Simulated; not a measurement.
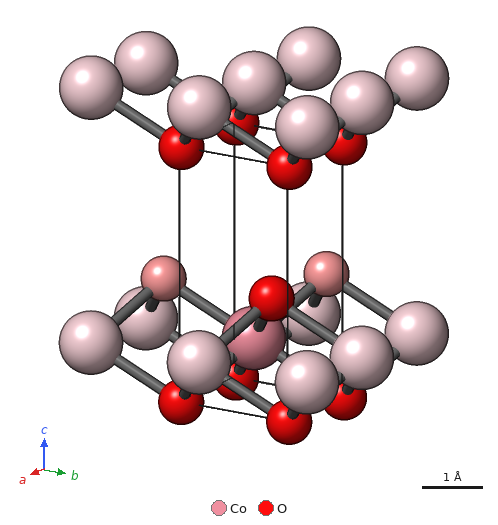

We look at a ball-and-stick model of the crystal slightly off an axis. The wireframe shows the simulation cell. Neighbours across the faces are drawn wherever a bond reaches them, in fainter colours.

```xyz
3
Lattice="2.4248 -1.4032 0.1696 2.4248 1.4032 0.1696 -0.3189 0.0000 4.3585" Properties=species:S:1:pos:R:3 pbc="T T T"
Co    1.6929    0.0000    1.0676
O     3.2444    0.0000    2.1099
O     0.1415    0.0000    0.0253
```

Theory: DFT PBE+D3(BJ), scalar-relativistic, plane waves, PAW. Numerical settings: an energy cutoff of 420 eV, an 18×18×10 k-point mesh, Gaussian smearing of 0.1 eV, collinear spins. The state is ferromagnetic.

**What are the atomic charges by Bader's partition?**

Co +1.52 e; O -0.76 e.

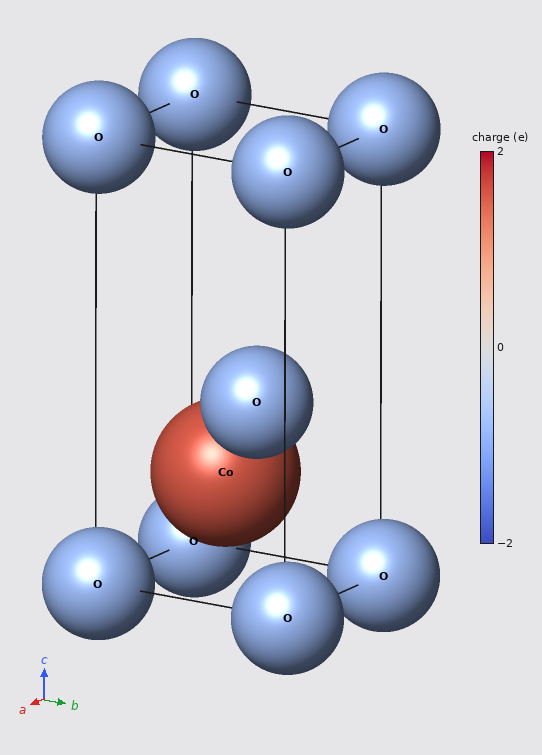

The atoms coloured by those charges.

The structure was taken from a structure as deposited in the Crystallography Open Database. Earlier steps of the study may have refined or changed the cell and positions. It went into a calculation with the program.

The run behind this (3 atoms in its input, 2 SCF iterations) took 3.4 min on one thread of Arm Neoverse V2. Launch command: `dft run input.yaml --threads 1 --pin off --max-ram 2560MiB --backend cpu --events-out ev --progress --plain --runs-dir out`. The host was shared with other jobs. The program was a development build.
